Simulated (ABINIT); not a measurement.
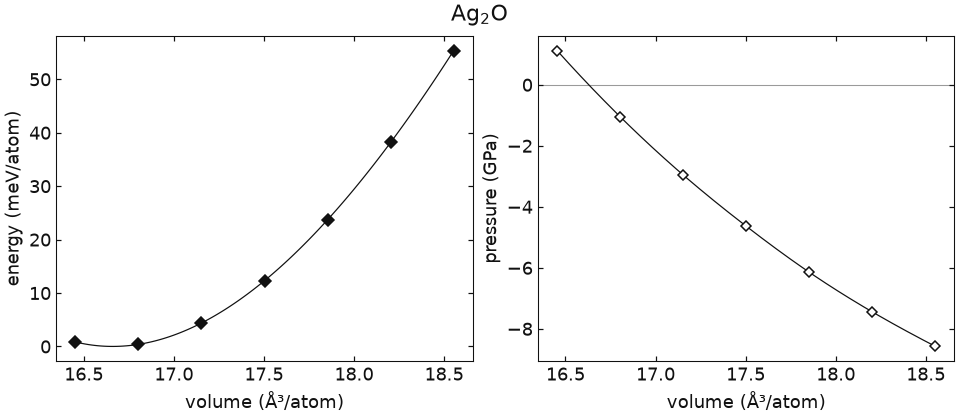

**Figure.** Energy and pressure against volume for Ag₂O, space group Pn-3m (No. 224).

A third-order Birch–Murnaghan fit gives V0 = 16.66 Å³/atom, B0 = 102 GPa and B′ = 4.9. The energy is 0.83 meV/atom at volume 16.45 Å³/atom and 55.35 meV/atom at 18.55 Å³/atom; the lowest computed point is at volume 16.80 Å³/atom (0.39 meV/atom), in a single well. The pressure falls from 1.12 GPa at volume 16.45 Å³/atom to −8.58 GPa at 18.55 Å³/atom, and changes sign near 16.63 Å³/atom.

Method: plane-wave DFT, no spin polarisation; energies at scaled volumes of the given cell, shape and fractions fixed, counted from the fit's minimum, third-order Birch-Murnaghan fit (ABINIT 10.8.3). Level: LDA.

| setting | value |
| --- | --- |
| k mesh | 6×6×6 |
| occupations | Fermi–Dirac |
| smearing width | 0.05 eV |
| potentials | JTH PAW LDA v2.0 |
| wave cutoff | 625.9 eV |
| program settings | ecut fine grid 1224.51 eV |

The given structure:
```yaml
crystal:
  lattice:
    - [4.71800, 0.00000, 0.00000]
    - [0.00000, 4.71800, 0.00000]
    - [0.00000, 0.00000, 4.71800]
  atoms:
    - { symbol: Ag, position: [0.75000, 0.25000, 0.75000] }
    - { symbol: Ag, position: [0.75000, 0.75000, 0.25000] }
    - { symbol: Ag, position: [0.25000, 0.75000, 0.75000] }
    - { symbol: Ag, position: [0.25000, 0.25000, 0.25000] }
    - { symbol: O, position: [0.50000, 0.50000, 0.50000] }
    - { symbol: O, position: [0.00000, 0.00000, 0.00000] }
```

Note: pressures at fixed basis lie under the slope of the energies.

Input of the run:
```
ndtset 7
scalecart1 3*0.9795861087
scalecart2 3*0.9864848297
scalecart3 3*0.9932883884
scalecart4 3*1.0000000000
scalecart5 3*1.0066227096
scalecart6 3*1.0131594038
scalecart7 3*1.0196128224

pp_dirpath "./"
pseudos "Ag.LDA_PW-JTH.xml, O.LDA_PW-JTH.xml"

acell 8.915727856 8.915727856 8.915727856
rprim
     1.0000000000     0.0000000000     0.0000000000
     0.0000000000     1.0000000000     0.0000000000
     0.0000000000     0.0000000000     1.0000000000
ntypat 2
znucl 47 8
natom 6
typat 1 1 1 1 2 2
xred
     0.7500000000     0.2500000000     0.7500000000
     0.7500000000     0.7500000000     0.2500000000
     0.2500000000     0.7500000000     0.7500000000
     0.2500000000     0.2500000000     0.2500000000
     0.5000000000     0.5000000000     0.5000000000
     0.0000000000     0.0000000000     0.0000000000

ecut 23.0
pawecutdg 45.0
pawovlp 30

kptopt 1
ngkpt 6 6 6
nshiftk 1
shiftk 0.0 0.0 0.0

ixc 7

nband 34
occopt 3
tsmear 0.00183747

nstep 100
tolvrs 1.0e-9

iomode 3
prtwf 0
prtden 0
prteig 0
prtebands 0
enunit 2
prtvol 2
```

Command:
```bash
mpirun --bind-to none -np 4 abinit run.abi > log 2>&1
```

The LDA equation of state behind this (6 atoms in its input) needed 4.1 min on 4 MPI ranks of Intel Xeon Platinum 8488C (Sapphire Rapids). The host was shared, so the time is rough.
